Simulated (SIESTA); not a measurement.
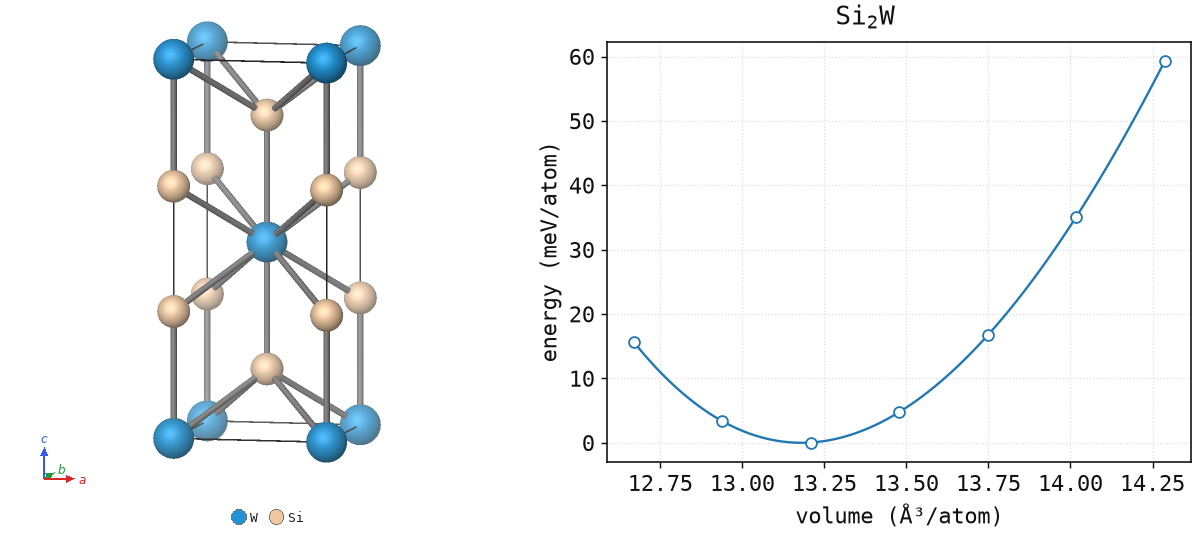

Plotted: energy against volume for Si₂W, space group I4/mmm (No. 139). The conventional cell is drawn beside the plot.

Starting cell:
```
CELL_PARAMETERS angstrom
-1.60690 1.60690 3.91495
1.60690 -1.60690 3.91495
1.60690 1.60690 -3.91495
ATOMIC_POSITIONS crystal
W 0.00000 0.00000 0.00000
Si 0.66530 0.66530 0.00000
Si 0.33470 0.33470 0.00000
```

Calculation (SIESTA 5.4.2): DFT in numerical atomic orbitals with pseudopotentials, no spin polarisation; energies at scaled volumes of the given cell, shape and fractions fixed, counted from the fit's minimum, third-order Birch-Murnaghan fit. Level: LDA.

- k mesh: 12×12×12
- occupations: Fermi–Dirac
- smearing width: 0.05 eV
- potentials: PseudoDojo 0.4 standard, converted to PSML, two zetas on semicore shells
- program settings: basis DZP, mesh cutoff 800 Ry

This calculation gives: equilibrium volume 13.18 Å³/atom and bulk modulus 236 GPa.

Now the level changes from LDA to PBEsol. How do these quantities change?

The equilibrium volume rises from 13.18 to 13.44 Å³/atom (+2.0 %) and the bulk modulus falls from 236 to 230 GPa (−2.5 %).

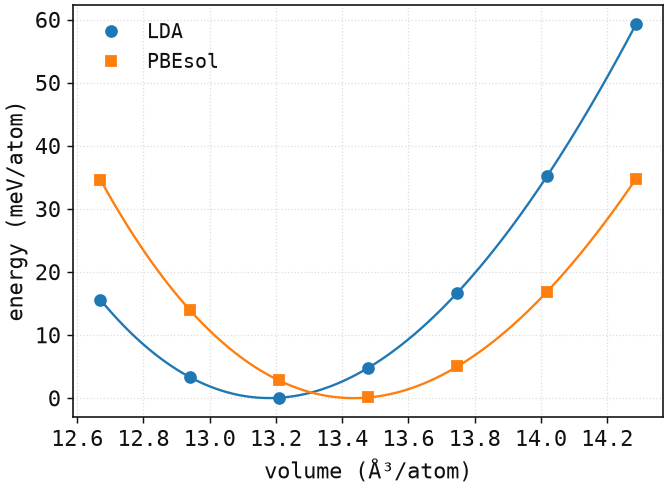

The two results together.

For both, limits of the calculation: mulliken charges mean little with such far-reaching orbitals; short basis over semicore shells; the atomic fractions, and in a volume scan the shape, are frozen while scaling, which makes layered, chain and framework solids too stiff.

V0 and the bulk modulus come from third-order Birch–Murnaghan fits.

Wall time of the runs with 3 atoms in the input, where recorded: PBEsol single point (7 runs), 2 to 2.8 min each; LDA single point (6 runs), 2.3 to 2.9 min each; PBEsol equation of state, 17 min; LDA equation of state, 19 min. They ran on one thread of Arm Neoverse V2 or Intel Xeon 6975P-C (Granite Rapids). Each time covers all that its run computed. The hosts were shared with other jobs.
